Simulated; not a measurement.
## C: 7 runs along one coordinate

System: C (8 atoms in the cell).
Method: DFT r2SCAN, scalar-relativistic, plane waves, PAW, no spin polarisation.

The 7 runs differ only in the geometry, by a shift of atoms along one path in a fixed cell. The shift s is measured from run 4: C1 moves along the Cartesian direction (0.00, 0.00, 1.00). The structure derives from an entry of the Crystallography Open Database.

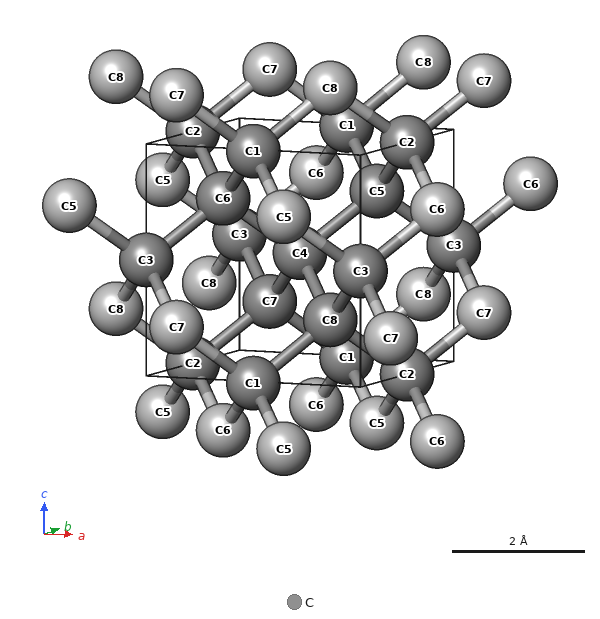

Figure 1. The structure of run 4 (ball-and-stick view of the cell of the calculation, seen slightly off an axis; neighbours outside the cell are drawn fainter; atoms are numbered from 1 in the order of the input). An atom can appear more than once, as a periodic image.

### Input of run 4
```yaml
crystal:
  lattice:
    - [3.5602834153, 0.0, 0.0]
    - [0.0, -3.5602834153, 0.0]
    - [0.0, 0.0, -3.5602834153]
  atoms:
    - { symbol: C, position: [0.5, 0.0, -0.0070219129] }
    - { symbol: C, position: [0.0, 0.5, 0.0] }
    - { symbol: C, position: [0.0, 0.0, 0.5] }
    - { symbol: C, position: [0.5, 0.5, 0.5] }
    - { symbol: C, position: [0.75, 0.75, 0.75] }
    - { symbol: C, position: [0.25, 0.25, 0.75] }
    - { symbol: C, position: [0.25, 0.75, 0.25] }
    - { symbol: C, position: [0.75, 0.25, 0.25] }
basis:
  ecutwfc: 500
kpoints:
  mp_grid: { grid: [6, 6, 6] }
hamiltonian:
  xc: r2scan
scf:
  occupations: { method: gaussian, width: 0.05 }
output:
  forces: true
  stress: true
  eigenvalues: true
```

Command:
```bash
dft run input.yaml --threads 1 --pin off --max-ram 2560MiB --backend cpu --events-out ev --progress --plain --runs-dir out
```

Run 3 differs from it as follows:
```diff
-    - { symbol: C, position: [0.5, 0.0, -0.0070219129] }
+    - { symbol: C, position: [0.5, 0.0, -0.0035109564] }
```

### Results, with one run withheld

| run | shift s of C1 (Å) | free energy per atom, from the lowest run given (meV) | pressure (GPa) | gap on the mesh (eV) | force along the path (eV/Å) |
| --- | --- | --- | --- | --- | --- |
| 1 | −0.1250 | 26.90 | 1.08 | 3.92 | 4.572 |
| 2 | −0.0750 | 5.40 | 0.28 | 4.17 | 2.301 |
| 3 | −0.0125 | ? | ? | ? | ? |
| 4 | 0.0000 | 0.00 | 0.08 | 4.28 | −1.152 |
| 5 | 0.0375 | 9.44 | 0.43 | 4.11 | −2.873 |
| 6 | 0.0500 | 14.37 | 0.61 | 4.05 | −3.442 |
| 7 | 0.0625 | 20.19 | 0.83 | 3.98 | −4.009 |

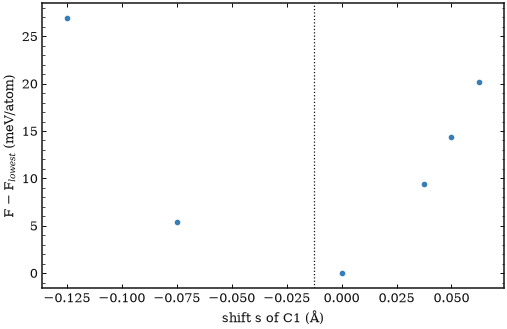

Figure 2. Free energy per atom of the runs given; the dotted line marks run 3.

Estimate the energy of run 3 from the others.

A cubic polynomial in the coordinate, fitted to the 6 runs given, misses them by at most 0.01 meV per atom. With x = s + 0.0083, it reads F = −0.98159 + 95.769 x + 2870.9 x² + 24.727 x³ (meV per atom). At run 3 it gives −1.33 meV per atom, and the run itself gives −1.35. The slope of the fit gives a force −dF/ds of −0.573 eV/Å along the path (summed over the atoms that move), and the printed forces give −0.576 eV/Å. The fit has its minimum at s = −0.0250 Å. The gap on the mesh lies between 3.92 eV (run 1) and 4.33 eV (run 3); run 3 has 4.33 eV. These are gaps of this functional on this mesh, which can miss the band edges; they aren't the measured gap.

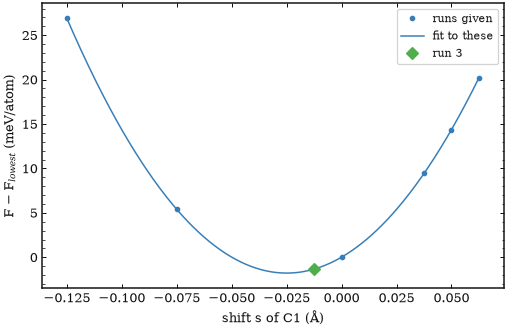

Figure 3. The fit and the withheld run.

### Output, shortened to warnings, some set-up lines, iterations and results (run 3)
```
Basis set: ecut = 500 eV, 1189 PW (Γ), exchange–correlation on 108×108×108 points (64 copies of the dense FFT grid, shifted against one another)
Symmetry: 4 space group operations
k-points: 52 of 216 (time reversal used)
Initial density: superposition of atomic densities (neutral atoms: chi_scale 0, normalization atom), corrected by the library's trained network
[...]
SCF iter   1: F=—  HF=-2012.217009 eV  |F-HF|=—  |Δ(HF+E_count)|=         —  Δρ=8.88e-3  dr2=9.57e-3  dr2_τ=1.55e0  ethr=1.77e-3  ⟨swp⟩=5.6  Hψ=6240  notcnv=0  defer=7
SCF iter   2: F=—  HF=-2012.442311 eV  |F-HF|=—  |Δ(HF+E_count)|=   2.25e-1  Δρ=6.15e-3  dr2=4.77e-3  dr2_τ=2.65e-4  ethr=2.99e-5  ⟨swp⟩=2.1  Hψ=2750  notcnv=0  defer=168
SCF iter   3: F=—  HF=-2012.442151 eV  |F-HF|=—  |Δ(HF+E_count)|=   1.60e-4  Δρ=2.00e-3  dr2=5.63e-4  dr2_τ=1.08e-4  ethr=1.49e-5  ⟨swp⟩=2.5  Hψ=1954  notcnv=0  defer=168
SCF iter   4: F=—  HF=-2012.442288 eV  |F-HF|=—  |Δ(HF+E_count)|=   1.36e-4  Δρ=4.32e-4  dr2=2.85e-5  dr2_τ=1.40e-6  ethr=1.76e-6  ⟨swp⟩=2.0  Hψ=1861  notcnv=0  defer=168
SCF iter   5: F=—  HF=-2012.442280 eV  |F-HF|=—  |Δ(HF+E_count)|=   7.66e-6  Δρ=3.84e-5  dr2=3.28e-7  dr2_τ=1.70e-8  ethr=8.92e-8  ⟨swp⟩=2.5  Hψ=1947  notcnv=0  defer=168
SCF iter   6: F=-2012.442280 eV  HF=-2012.442280 eV  |F-HF|=6.30e-9  |Δ(HF+E_count)|=   7.67e-8  Δρ=6.92e-6  dr2=7.10e-9  dr2_τ=2.42e-9  ethr=3.13e-10  ⟨swp⟩=9.2  Hψ=5862  …
SCF 1 converged in 6 iterations: F = -2012.442280 eV  dr2 = 7.10e-9
SCF converged after 6 iterations
Free energy (F): -2012.442280 eV
Harris-Foulkes:  -2012.442280 eV  (|F-HF|=6.30e-9)
Internal energy: -2012.442280 eV  (E = F + TS)
E sigma→0 (E₀):  -2012.442280 eV
Fermi energy:    15.604192 eV
--- Per-component energies (eV) ---
  E_band       = 123.112406
  E_kinetic    = 738.081723
  E_local      = -483.030005  (includes V_loc(G=0)·N_el)
  E_nonlocal   = 210.351577
  E_hartree    = 106.429329
  E_xc         = -383.846235
  E_vxc        = -530.435048  (∫ρ·V_xc dr)
  E_paw        = -805.872635  (= ΣΔE_a)
  E_vpaw       = -52.702699  (= ΣTr[D̂ρ^β])
  E_aug_tail   = 0.000033  (compensation charges beyond the density's cutoff)
  E_vtau       = 27.988595  (kinetic-family band-sum trace: ∫τ·v_τ [+ j·A + Jᵃ·Aᵃ] dr)
  E_ewald      = -1394.357876
  E_core_change = -0.198190  (= ΣΔE_core)
  E_smearing   = -0.000000  (= −TS)
  E_closure    = 0.000000  (closes the sum)
  Σ components = -2012.442280   (vs F -2012.442280, Δ=0.00e0)
--- Forces (eV/Å), atoms counted from 1 ---
  atom   1  C     -0.00000000     0.00000000    -0.57633502
  atom   2  C     -0.00000000     0.00000000    -0.07929341
  atom   3  C     -0.00000000     0.00000000     0.08585234
  atom   4  C     -0.00000000     0.00000000     0.08585234
  atom   5  C      0.03701872     0.03701872     0.12247508
  atom   6  C     -0.03701872    -0.03701872     0.12247508
  atom   7  C      0.03402158    -0.03402158     0.11949066
  atom   8  C     -0.03402158     0.03402158     0.11949066
  max |Σ_I F_I| component: 7.74e-6 eV/Å
--- Stress (GPa, compression-positive) ---
        0.030984       0.097697       0.000000
        0.097697       0.030984       0.000000
        0.000000       0.000000       0.015698
  P = ⅓ Tr σ = 0.0259 GPa (0.259 kbar)
```

Cost: 7 timed runs behind this (r2SCAN single point; inputs of 8 atoms) took 5.2 to 5.7 s of wall time each (median 5.4 s), on one thread of Intel Xeon 6975P-C (Granite Rapids). The hosts were shared with other jobs. The program was a development build.
